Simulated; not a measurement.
Hf₇NbO₁₆ (charge +1): geometry relaxation (part 3 of 3)

The same run, continued: Hf₇NbO₁₆ (defect cell, 24 atoms in the cell, total charge +1); DFT PBE, scalar-relativistic, plane waves, PAW, no spin polarisation; cutoff 420 eV, 2×2×2 k-mesh, Gaussian smearing of 0.02 eV. The structure derives from a Materials Project entry. It belongs to a series of runs on one base structure; here: Nb_Hf, charge +1, atoms relaxed at the host's cell.

Geometry of the input (Å; fractional positions):
```
4.2678  0.0000  5.2716
-5.1609  5.2121  0.0053
-5.1609  -5.2121  0.0053
Nb 0.7068  0.9428  0.4924
Hf 0.7087  0.4446  0.9877
Hf 0.7894  0.0105  0.0602
Hf 0.7928  0.5120  0.5542
Hf 0.2922  0.5561  0.0133
Hf 0.2918  0.0551  0.5124
Hf 0.2087  0.4862  0.4449
Hf 0.2086  0.9881  0.9455
O  0.9764  0.1397  0.3966
O  0.9761  0.6342  0.8920
O  0.5228  0.6090  0.3645
O  0.5230  0.1066  0.8646
O  0.0230  0.3631  0.1079
O  0.0224  0.8658  0.6082
O  0.4757  0.8923  0.1358
O  0.4772  0.3897  0.6330
O  0.3548  0.8071  0.4754
O  0.3502  0.3052  0.9793
O  0.1525  0.5258  0.6949
O  0.1470  0.0207  0.1951
O  0.6481  0.6933  0.0183
O  0.6506  0.1930  0.5159
O  0.8478  0.9756  0.8027
O  0.8537  0.4834  0.3052
```

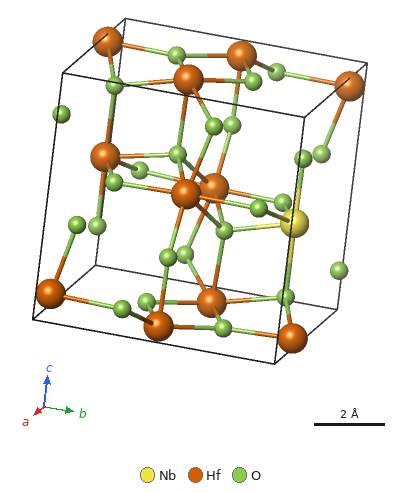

**Figure 1.** The geometry at step 4 of the log (ball-and-stick view of the cell of the calculation, seen slightly off an axis).

**Log, continued**
```
  k-point 3: bands = ["-47.2098", "-47.2047", "-47.1867", "-47.1819", "-47.1723", "-47.0938", "-47.0856", "-41.9227", "-18.0808", "-18.0085", "-17.9871", "-16.1669", "-16.1500", "-16.1239", "-16.1017", "-16.0731", "-16.0584", "-16.0348", "-15.9789", "-15.9310", "-15.9109", "-15.8976", "-15.8797", "-15.8602", "-15.8511", "-15.8282", "-15.8113", "-15.8018", "-15.7792", "-15.7617", "-15.7371", "-15.6955", "-4.5025", "-3.8203", "-3.7935", "-3.5570", "-3.5305", "-3.3627", "-3.3192", "-3.2485",
      "-3.1082", "-3.0437", "-2.9784", "-2.8471", "-2.7776", "-2.7434", "-2.6660", "-2.6204", "2.8796", "2.8855", "2.8897", "2.8932", "2.8950", "2.8987", "2.9011", "2.9034", "2.9063", "2.9105", "2.9121", "2.9130", "2.9146", "2.9174", "2.9181", "2.9192", "2.9230", "2.9262", "2.9281", "2.9288", "2.9298", "2.9316", "2.9328", "2.9361", "2.9404", "2.9434", "2.9452", "2.9473", "2.9477", "2.9509", "2.9534", "2.9570",
      "2.9595", "2.9664", "2.9890", "3.0071", "3.0120", "3.0136", "3.0188", "3.0224", "3.0235", "3.0273", "3.0314", "3.0369", "3.0436", "3.0469", "3.0510", "3.0656", "3.0855", "7.9506", "8.1362", "8.4250", "8.4907", "8.6766", "8.8191", "8.9447", "9.0380", "9.1353", "9.2489", "9.3389", "9.4083", "9.6556", "9.7346", "9.7704", "9.8544", "10.0529", "10.1279", "10.2224", "10.3158", "10.4551", "10.4920", "10.6686",
      "10.7846", "10.8045", "10.8864", "10.9655", "11.1607", "11.2406", "11.3237", "11.5440", "11.5562", "11.6253", "11.7239", "11.8626", "11.9144", "11.9901", "12.0519", "12.0851", "12.2007", "12.2895", "12.3393", "12.5316", "12.5507", "12.6104", "12.7003", "12.7497", "13.1912", "16.3005", "16.6454", "17.5486", "17.7986", "17.9618", "18.0794", "18.3242", "18.5196", "18.5618", "18.6228", "18.8385", "18.8990", "19.1165", "19.1896", "19.2820",
      "19.4537", "19.5281", "19.6543", "19.7204", "19.9709", "20.0559", "20.0988", "20.1989", "20.3457", "20.4879", "20.6660", "20.8977", "21.1972", "21.3753"]
--- Relaxed structure (6 steps of the walk, 6 accepted, 0 SCFs on fresh bases) ---
  F+E_penalty+E_count = -123737.30890618 eV   max|allowed force component| = 2.718e-2 eV/Å
  atoms:
    - { symbol: Nb, position: [0.7127804739439823, 0.9463334424128671, 0.4970306925157919] }
    - { symbol: Hf, position: [0.7086116937400229, 0.44556066191062754, 0.9884704171595649] }
    - { symbol: Hf, position: [0.7863005802669287, 0.01135846116245881, 0.05846185481693261] }
    - { symbol: Hf, position: [0.7943207539609577, 0.5125974608297049, 0.5548828255570193] }
    - { symbol: Hf, position: [0.29099396334370464, 0.5547438276616143, 0.011298621883930729] }
    - { symbol: Hf, position: [0.2885926127058348, 0.052194605343895084, 0.5106998035871397] }
    - { symbol: Hf, position: [0.20993854403983325, 0.4897106219665099, 0.4460032753292584] }
    - { symbol: Hf, position: [0.21286309137269158, 0.9883252308258141, 0.9491784221075088] }
    - { symbol: O, position: [0.9635324081520813, 0.12590806063181964, 0.3969384408205402] }
    - { symbol: O, position: [0.9750599531355705, 0.6337280600727908, 0.8908374264708051] }
    - { symbol: O, position: [0.5361531647529305, 0.6251046473408486, 0.3718713966804199] }
    - { symbol: O, position: [0.5231345723446179, 0.10729448091760382, 0.8637363074091466] }
    - { symbol: O, position: [0.027353058101453935, 0.3637205511784908, 0.11322746190026098] }
    - { symbol: O, position: [0.021223752533051466, 0.8660684493609345, 0.6093143515840111] }
    - { symbol: O, position: [0.4773735329634155, 0.8936766443065624, 0.13850978878142808] }
    - { symbol: O, position: [0.47361151233097165, 0.384809004095804, 0.623719363610707] }
    - { symbol: O, position: [0.35930740542802925, 0.8087757877922956, 0.47801780542343375] }
    - { symbol: O, position: [0.35063429931584134, 0.3051290560438401, 0.9811626294779712] }
    - { symbol: O, position: [0.14911179782337408, 0.5216251647207636, 0.6934211816616388] }
    - { symbol: O, position: [0.1439553786986687, 0.02185464860893971, 0.19334113214356735] }
    - { symbol: O, position: [0.6453417409807001, 0.6942772606070476, 0.01348815119551583] }
    - { symbol: O, position: [0.6533006476146911, 0.18443464716021107, 0.5161423661320879] }
    - { symbol: O, position: [0.8425534753985886, 0.9788658181268801, 0.7940489745677728] }
    - { symbol: O, position: [0.8539515872520593, 0.48390340672167703, 0.30619730908354775] }
```

**Trajectory as extended XYZ (Å, eV, eV/Å), 6 frames, from step=1 to step=6**
```
24
Lattice="4.2678 0.0000 5.2716 -5.1609 5.2121 0.0053 -5.1609 -5.2121 0.0053" Properties=species:S:1:pos:R:3:forces:R:3 step=1 energy=-123736.98235
Nb   -4.3901    2.3476    3.7337   -0.6798  -0.1907   0.0991
Hf   -4.3669   -2.8309    3.7438   -0.0080   0.0090   0.0140
Hf    3.0040   -0.2589    4.1616   -0.0558   0.1795  -0.1521
Hf   -2.1194   -0.2199    4.1848   -0.0806   0.0612   0.4862
Hf   -1.6911    2.8292    1.5436    0.4698   0.0839  -0.3608
Hf   -1.6835   -2.3834    1.5412   -0.3063   0.1476  -0.0486
Hf   -3.9147    0.2154    1.1049   -0.1436  -0.1743  -0.3068
Hf   -9.0893    0.2220    1.1097   -0.0871  -0.1742   0.4861
O     1.3988   -1.3390    5.1498   -0.0846  -1.0233  -0.8850
O    -3.7109   -1.3433    5.1537    0.0487   0.1931   0.0359
O    -2.7930    1.2744    2.7610   -0.8919   0.5484   0.7272
O    -2.7804   -3.9504    2.7620    0.2240  -0.0806  -0.0881
O    -2.3326    1.3299    0.1238   -0.0049  -0.1447   0.0857
O    -7.5116    1.3428    0.1260   -0.2119   0.5014  -0.7290
O    -3.2756    3.9428    2.5134   -0.4248  -0.4928   0.5874
O    -3.2415   -1.2684    2.5209    0.2753   0.0988  -0.0830
O    -5.1050    1.7288    1.8770    0.2169   0.3355   0.9973
O    -5.1344   -3.5132    1.8529    0.0163  -0.0977  -0.1616
O    -5.6493   -0.8811    0.8103    0.0650   0.0925  -0.1037
O    -0.4864   -0.9089    0.7761   -0.0835   0.0071  -0.0101
O    -0.9070    3.5180    3.4202   -0.2752   0.1795   0.0845
O    -0.8825   -1.6830    3.4333    1.3800  -1.2013   0.1489
O    -5.5594    0.9009    4.4787    0.8168   1.3456  -0.9094
O    -0.4265    0.9288    4.5045   -0.1748  -0.2039   0.0861
24
Lattice="4.2678 0.0000 5.2716 -5.1609 5.2121 0.0053 -5.1609 -5.2121 0.0053" Properties=species:S:1:pos:R:3:forces:R:3 step=2 energy=-123737.25636
Nb   -4.3980    2.3530    3.7435    0.1570  -0.2281   0.2558
Hf   -4.3699   -2.8272    3.7395   -0.1731   0.0200  -0.0170
Hf    3.0063   -0.2314    4.1467   -0.0492  -0.1456  -0.0126
Hf   -2.1066   -0.2362    4.1996   -0.1646   0.3081  -0.0678
Hf   -1.6861    2.8286    1.5423    0.0063  -0.0461   0.1258
Hf   -1.6772   -2.3822    1.5279    0.0828  -0.1906  -0.1118
Hf   -3.9102    0.2034    1.0990   -0.1672   0.2961   0.1690
Hf   -9.0879    0.2154    1.1158    0.0074  -0.1036   0.0458
O     1.4080   -1.3867    5.0902   -0.0283   0.1143   0.1340
O    -3.7094   -1.3353    5.1576    0.0361   0.0383   0.0425
O    -2.8517    1.3018    2.8215    0.1503  -0.0984  -0.1573
O    -2.7662   -3.9405    2.7425   -0.0618  -0.1865  -0.0058
O    -2.3353    1.3235    0.1303   -0.0302  -0.0634   0.0277
O    -7.5337    1.3784    0.0724    0.1201  -0.1763   0.3711
O    -3.3109    3.9064    2.5496    0.0690   0.3618  -0.3215
O    -3.2065   -1.2610    2.5174    0.1195   0.0097  -0.1007
O    -5.0986    1.7230    1.9326   -0.1357  -0.0781  -0.4651
O    -5.1321   -3.5179    1.8416   -0.0801   0.0744   0.1241
O    -5.6378   -0.8884    0.8121   -0.0533   0.0376  -0.0449
O    -0.4976   -0.8935    0.7646    0.0710   0.1081   0.0613
O    -0.9223    3.5285    3.4253    0.1929  -0.0587  -0.0816
O    -0.8511   -1.7395    3.4532    0.0391   0.0600   0.0317
O    -5.5476    0.9585    4.4544   -0.1120  -0.0425  -0.0027
O    -0.4259    0.9191    4.5073    0.0027  -0.0106   0.0009
24
Lattice="4.2678 0.0000 5.2716 -5.1609 5.2121 0.0053 -5.1609 -5.2121 0.0053" Properties=species:S:1:pos:R:3:forces:R:3 step=3 energy=-123737.28779
Nb   -4.3883    2.3404    3.7487   -0.1670   0.0364   0.2093
Hf   -4.3674   -2.8238    3.7402   -0.0691  -0.0343  -0.0073
Hf    3.0020   -0.2447    4.1490   -0.1061  -0.0141  -0.0386
Hf   -2.1073   -0.2259    4.1917   -0.0528   0.0578   0.0313
Hf   -1.6855    2.8325    1.5403    0.0323   0.0224  -0.0144
Hf   -1.6756   -2.3905    1.5316    0.0192  -0.0530  -0.0112
Hf   -3.9180    0.2126    1.1001   -0.0937   0.1234   0.0502
Hf   -9.0978    0.2147    1.1178    0.0826  -0.1332   0.1250
O     1.4013   -1.3902    5.1017    0.0494  -0.0720  -0.1004
O    -3.7063   -1.3270    5.1567   -0.0251  -0.0671  -0.0522
O    -2.8415    1.3012    2.8082   -0.0098   0.0145   0.0784
O    -2.7727   -3.9569    2.7444   -0.0346   0.0071   0.0321
O    -2.3362    1.3197    0.1320   -0.0299  -0.0016   0.0026
O    -7.5286    1.3616    0.0948    0.0577  -0.0286   0.0153
O    -3.3113    3.9162    2.5372    0.0996   0.1050  -0.0848
O    -3.1987   -1.2571    2.5085    0.0781  -0.0299   0.0315
O    -5.0970    1.7292    1.9216   -0.0308  -0.1019  -0.2415
O    -5.1387   -3.5169    1.8507   -0.0205   0.0548   0.0246
O    -5.6463   -0.8775    0.8067    0.0278  -0.0026   0.0087
O    -0.5038   -0.8923    0.7729    0.0504   0.0579  -0.0383
O    -0.9107    3.5328    3.4167    0.0375   0.0107   0.0029
O    -0.8380   -1.7372    3.4573    0.0367  -0.0328   0.0229
O    -5.5551    0.9537    4.4523    0.0710   0.0708  -0.0517
O    -0.4268    0.9254    4.5056   -0.0023   0.0101   0.0063
24
Lattice="4.2678 0.0000 5.2716 -5.1609 5.2121 0.0053 -5.1609 -5.2121 0.0053" Properties=species:S:1:pos:R:3:forces:R:3 step=4 energy=-123737.30285
Nb   -4.4106    2.3438    3.7659   -0.0506  -0.0836  -0.0153
Hf   -4.3836   -2.8280    3.7426    0.0402  -0.0122   0.0653
Hf    2.9890   -0.2468    4.1421    0.0789   0.0596   0.0651
Hf   -2.1195   -0.2218    4.1928    0.0045   0.0145   0.0224
Hf   -1.6810    2.8313    1.5392    0.0247   0.0061  -0.0648
Hf   -1.6824   -2.3930    1.5238    0.0981   0.0070  -0.0085
Hf   -3.9339    0.2283    1.1129   -0.0677   0.0401   0.0153
Hf   -9.0960    0.2014    1.1334    0.0055  -0.0088  -0.0193
O     1.4142   -1.4256    5.0847    0.0024   0.0651  -0.0066
O    -3.7030   -1.3472    5.1507   -0.0280   0.0162   0.0083
O    -2.8581    1.3315    2.8393   -0.0180  -0.0268  -0.0375
O    -2.7765   -3.9301    2.7709   -0.0473  -0.0260  -0.0294
O    -2.3464    1.2980    0.1536   -0.0087   0.0015  -0.0233
O    -7.5227    1.3230    0.1278   -0.0211   0.0363  -0.0104
O    -3.2796    3.9451    2.5271   -0.0595   0.0033  -0.0790
O    -3.1800   -1.2345    2.5062   -0.0244  -0.0385  -0.0224
O    -5.1142    1.7231    1.8985    0.0885  -0.0627   0.0116
O    -5.1458   -3.5321    1.8638   -0.0020   0.0085  -0.0261
O    -5.6220   -0.9141    0.7774   -0.0119   0.0211   0.0344
O    -0.4973   -0.9001    0.7481    0.0416   0.0080   0.0197
O    -0.8933    3.5607    3.3943    0.0326  -0.0182   0.0289
O    -0.8129   -1.7128    3.4281   -0.0598  -0.0263   0.0648
O    -5.5569    0.9710    4.4542   -0.0229  -0.0064   0.0044
O    -0.4354    0.9288    4.5093    0.0053   0.0221   0.0030
24
Lattice="4.2678 0.0000 5.2716 -5.1609 5.2121 0.0053 -5.1609 -5.2121 0.0053" Properties=species:S:1:pos:R:3:forces:R:3 step=5 energy=-123737.30891
Nb   -4.4071    2.3418    3.7652   -0.0108  -0.0094   0.0272
Hf   -4.3767   -2.8297    3.7431   -0.0075   0.0168  -0.0144
Hf    2.9954   -0.2455    4.1454    0.0008  -0.0097  -0.0197
Hf   -2.1192   -0.2204    4.1930   -0.0127   0.0044  -0.0108
Hf   -1.6794    2.8325    1.5370   -0.0007  -0.0013   0.0084
Hf   -1.6734   -2.3898    1.5243   -0.0158  -0.0044   0.0048
Hf   -3.9332    0.2278    1.1117    0.0135  -0.0140   0.0009
Hf   -9.0908    0.2040    1.1325    0.0043  -0.0004   0.0047
O     1.4138   -1.4126    5.0821    0.0055  -0.0009   0.0032
O    -3.7068   -1.3401    5.1482    0.0082   0.0030   0.0042
O    -2.8571    1.3199    2.8317   -0.0020  -0.0034  -0.0065
O    -2.7788   -3.9427    2.7629    0.0022  -0.0006  -0.0039
O    -2.3448    1.3056    0.1467   -0.0044   0.0070  -0.0036
O    -7.5237    1.3382    0.1198   -0.0009  -0.0025  -0.0091
O    -3.2897    3.9360    2.5220    0.0170   0.0044  -0.0047
O    -3.1836   -1.2452    2.5021    0.0033   0.0077   0.0043
O    -5.1076    1.7239    1.9010    0.0093   0.0024  -0.0015
O    -5.1420   -3.5236    1.8553    0.0100  -0.0013   0.0026
O    -5.6344   -0.8954    0.7925   -0.0101   0.0050  -0.0028
O    -0.4962   -0.8938    0.7600    0.0045   0.0068  -0.0010
O    -0.8985    3.5484    3.4057   -0.0065   0.0015  -0.0017
O    -0.8275   -1.7289    3.4477   -0.0100  -0.0116   0.0017
O    -5.5540    0.9633    4.4510    0.0049   0.0031   0.0042
O    -0.4331    0.9262    4.5059   -0.0026  -0.0027   0.0134
24
Lattice="4.2678 0.0000 5.2716 -5.1609 5.2121 0.0053 -5.1609 -5.2121 0.0053" Properties=species:S:1:pos:R:3:forces:R:3 step=6 energy=-123737.30891
Nb   -4.4071    2.3418    3.7652   -0.0108  -0.0094   0.0272
Hf   -4.3767   -2.8297    3.7431   -0.0077   0.0170  -0.0146
Hf    2.9954   -0.2455    4.1454    0.0013  -0.0096  -0.0199
Hf   -2.1192   -0.2204    4.1930   -0.0127   0.0044  -0.0108
Hf   -1.6794    2.8325    1.5370   -0.0005  -0.0012   0.0086
Hf   -1.6734   -2.3898    1.5243   -0.0162  -0.0046   0.0048
Hf   -3.9332    0.2278    1.1117    0.0135  -0.0143   0.0010
Hf   -9.0908    0.2040    1.1325    0.0044  -0.0002   0.0045
O     1.4138   -1.4126    5.0821    0.0055  -0.0009   0.0032
O    -3.7068   -1.3401    5.1482    0.0082   0.0031   0.0043
O    -2.8571    1.3199    2.8317   -0.0020  -0.0034  -0.0065
O    -2.7788   -3.9427    2.7629    0.0022  -0.0006  -0.0039
O    -2.3448    1.3056    0.1467   -0.0044   0.0070  -0.0036
O    -7.5237    1.3382    0.1198   -0.0009  -0.0026  -0.0091
O    -3.2897    3.9360    2.5220    0.0170   0.0044  -0.0047
O    -3.1836   -1.2452    2.5021    0.0033   0.0077   0.0043
O    -5.1076    1.7239    1.9010    0.0093   0.0025  -0.0016
O    -5.1420   -3.5236    1.8553    0.0100  -0.0013   0.0026
O    -5.6344   -0.8954    0.7925   -0.0101   0.0050  -0.0028
O    -0.4962   -0.8938    0.7600    0.0045   0.0068  -0.0010
O    -0.8985    3.5484    3.4057   -0.0065   0.0014  -0.0018
O    -0.8275   -1.7289    3.4477   -0.0100  -0.0115   0.0017
O    -5.5540    0.9633    4.4510    0.0049   0.0030   0.0043
O    -0.4331    0.9262    4.5059   -0.0026  -0.0027   0.0134
```

**Results in brief**

| quantity | value |
| --- | --- |
| outcome | converged |
| electrons treated | 290 |
| free energy | −123737.3089 eV |
| Fermi energy | 14.746 eV |
| gap on the k-point mesh | 3.11 eV |
| final volume | 283.84 Å³ |
| largest force (length of the vector) at the end | 0.031 eV/Å |
| hardware | 8 threads of Arm Neoverse V1, 24 GiB of memory available, shared host |
| wall time | 47 s (CPU time 6 min) |
| peak memory | 1.3 GiB |

**Notes**

Spin–orbit coupling is left out, which matters for Hf.
